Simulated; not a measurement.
The coordinates of a crystal:

```
CELL_PARAMETERS angstrom
3.10764 0.00000 0.00000
-1.55382 2.69129 0.00000
0.00000 0.00000 4.98971
ATOMIC_POSITIONS crystal
Li 0.66667 0.33333 0.38279
Li 0.33333 0.66667 0.61721
Hf 0.00000 0.00000 0.00000
N 0.66667 0.33333 0.77938
N 0.33333 0.66667 0.22062
```

What would you see if this were drawn?

Answer. The structure is one of Li2HfN2. The structure has P-3m1 (No. 164) symmetry and a primitive hexagonal lattice. The structure type is CaAl₂Si₂ type. Cell content 2 Li, 1 Hf, 2 N; Z = 1. The neighbours of Li are four N in a distorted tetrahedral arrangement at 1.97 to 1.98 Å. N bonds to four Li and three Hf (1.97 to 1.98 Å to Li, 2.10 Å to Hf). With all bonds counted the structure is a three-dimensional framework. Leaving out the bonds to Li, what remains is HfN2 layers parallel to (001).

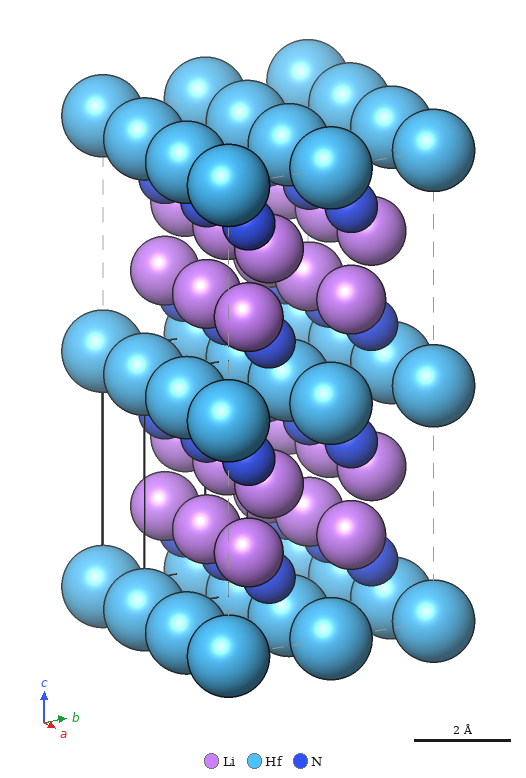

View slightly off an axis, drawn as a spheres-only model. A 3×2×2 array of cells is drawn; the conventional unit cell has the solid edges.

Provenance: a structure listed in the Materials Project. The cell was then strained or its atoms displaced on purpose. It was the input of a calculation with the program.

At this level of theory the cell isn't at rest (compressed, at 31 GPa and force components up to 1.7 eV/Å), so its distances can differ from those at equilibrium, the more so the softer the solid.

Cost: the LDA single point behind this (5 atoms in its input) took 1.7 s of wall time on one thread (processor not recorded). The program was a development build.
